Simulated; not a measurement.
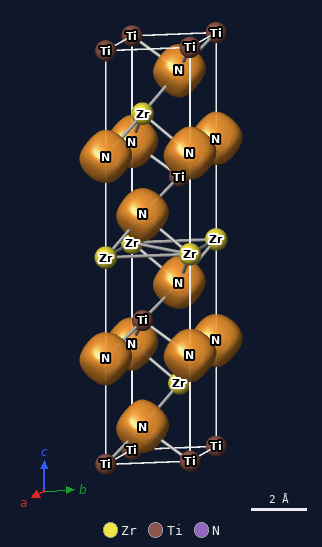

Figure 1: ZrTiN2. Isosurface of the electron localisation function at 0.65 (orange), seen slightly off an axis. Only the valence region is drawn (cores and ρ < 0.01 e/Å³ removed). Sticks mark near contacts.

Space group R-3m; a cell that goes back to a database of computed crystals (as listed there, or changed since), not necessarily the ambient phase; computed pressure about −12 GPa in this cell.

These are results of Kohn-Sham DFT of a periodic cell, PBE, built-in PAW, not measurements.

```
CELL_PARAMETERS angstrom
3.18925 0.00000 0.00000
-1.59462 2.76197 0.00000
0.00000 0.00000 15.55651
ATOMIC_POSITIONS crystal
Zr 0.33333 0.66667 0.16667
Zr 0.00000 0.00000 0.50000
Zr 0.66667 0.33333 0.83333
Ti 0.00000 0.00000 0.00000
Ti 0.66667 0.33333 0.33333
Ti 0.33333 0.66667 0.66667
N 0.00000 0.00000 0.25633
N 0.66667 0.33333 0.58966
N 0.33333 0.66667 0.92299
N 0.66667 0.33333 0.07701
N 0.33333 0.66667 0.41034
N 0.00000 0.00000 0.74367
```

### Identify the bonds, lone pairs and shells in this picture.

The surface consists of six regions wrapped around N (the valence shell of each), counted in one cell of 12 atoms. Regions shared between cells count once. Along the contacts the grid gives the following. Ti–N (2.20 Å): the ELF peaks at about 0.80 in the valence shell of N, 0.7 Å from its nucleus, and is about 0.20 at the midpoint; no shared electron pair shows on this line. Zr–N (2.31 Å): the ELF peaks at about 0.80 in the valence shell of N, 0.7 Å from its nucleus, and drops to about 0.15 between the two atoms (no localised pair shows between them).

### Does the calculation make it a metal, or give it a gap?

It has no gap at the Fermi level in this calculation; for some compounds with open d or f shells that is a failure of the functional, or of the magnetic order tried, and not a property.

Timing: a run of the PBE single point behind this (4 atoms in its input) took 5.2 s of wall time on one thread of Intel Xeon at 2.3 GHz, with a peak memory of 0.43 GiB. Command: `dft run input.yaml --threads 1 --pin off --max-ram 3584MiB --backend cpu --events-out ev --progress --plain --runs-dir out`. The host was shared, and the program was a development build.
